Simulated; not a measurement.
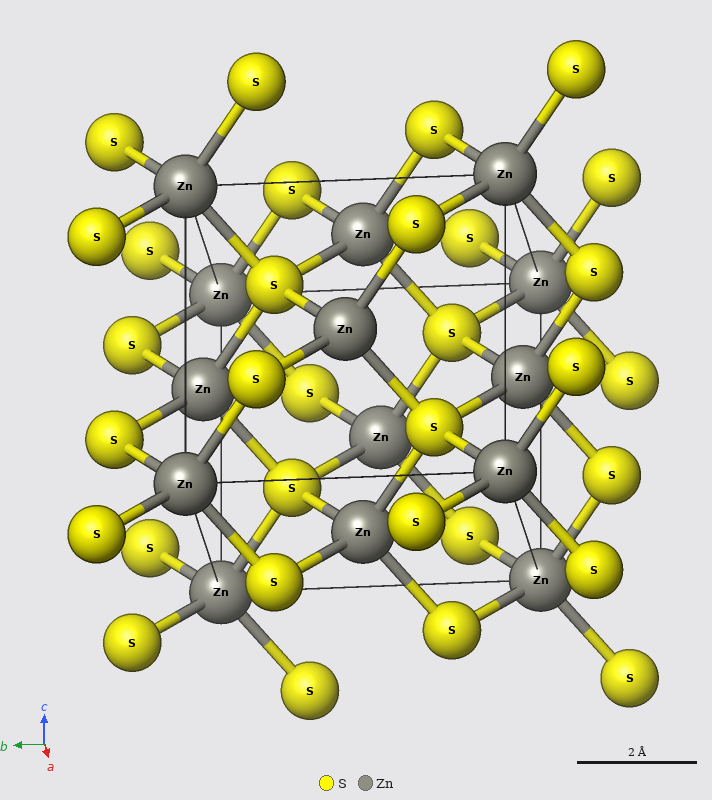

Crystal structure, ball-and-stick style, seen from a general direction. The frame is the drawn cell (a repeat of the simulation cell); atoms at its boundary are shown with their periodic copies. Periodic images bonded to atoms of the box are shown as well.

ZnS, a = 5.33 Å, b = 5.41 Å, c = 5.33 Å, α = 90.00°, β = 90.00°, γ = 90.00°.

Electronic-structure method: unnamed code, DFT PBEsol, scalar-relativistic, plane waves, PAW. Parameters: 420 eV cutoff, k-points about 0.20 Å⁻¹ apart, Gaussian smearing of 0.05 eV, no spin polarisation.

### What is the electronic character?

A semiconductor at this level, with a gap of 2.07 eV on the k-mesh (the true edges may lie between mesh points, so the gap can be somewhat smaller).

### What pressure does the calculation give for this cell?

The computed pressure is 0.1 GPa, close to zero.

The initial geometry was a structure as deposited in the Crystallography Open Database. The cell was then strained or its atoms displaced on purpose. It went into a calculation with the program.

Run time: the PBEsol single point behind this (2 atoms in its input) needed 8.2 s (wall time) on one thread (processor not recorded). The program was a development build.
